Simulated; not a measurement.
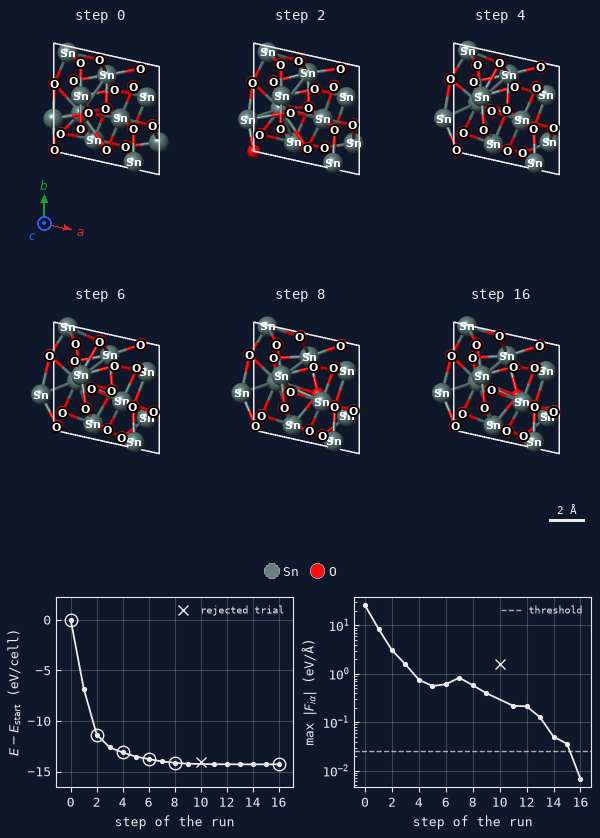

Frames of a relaxation of a defect cell of composition Sn₉O₁₆, marked on the history of the run. Style: ball-and-stick. Shown: the cell of the calculation (origin shifted), along the c axis.

Case: Sn interstitial, charge +0, atoms relaxed at the host's cell.

Method: DFT PBE, scalar-relativistic, plane waves, PAW. (plane-wave cutoff 420 eV; k-point mesh 3 × 3 × 3; occupations gaussian; smearing width 0.01 eV; no spin polarisation; atoms relaxed in a fixed cell; force threshold 0.025 eV/Å; at most 45 steps)

Q: Describe the path.

A: The largest move is that of an O atom, 0.81 Å along [2 −1 0]. By element the largest moves are O 0.81 Å, Sn 0.76 Å. The cell doesn't change. Some distances before and after: O–Sn 3.664 → 2.118 Å, O–Sn 1.729 → 2.622 Å, O–Sn 2.599 → 3.338 Å, Sn–Sn 2.374 → 3.107 Å. Among the angles between lasting bonds that change: O–Sn–O 176.2° → 141.4°, O–Sn–O 103.7° → 133.7°, Sn–O–Sn 128.8° → 100.8°. After 15 accepted moves (16 points after the start) the energy has fallen by 14.287 eV per cell of the calculation. Largest force component: 26 eV/Å at the start, 0.0068 eV/Å at the end. The line search rejected the trial step at point 10 of the run, counted from 0. Cost: 7.6 min on 4 threads of Arm Neoverse V2, on a shared host, peak memory 1.4 GiB. From step 0 to 2: a Sn atom moves most (0.39 Å), energy −11.339 eV per cell of the calculation. From step 2 to 4: a Sn atom moves most (0.39 Å), energy −1.773 eV per cell of the calculation. From step 4 to 6: an O atom moves most (0.35 Å), energy −0.654 eV per cell of the calculation. From step 6 to 8: an O atom moves most (0.40 Å), energy −0.367 eV per cell of the calculation. From step 8 to 16: O atoms move most (0.16 Å), energy −0.155 eV per cell of the calculation.

Limits of the set-up: the periodic images lie only 6.8 Å apart, so the values are limited by the cell's size.
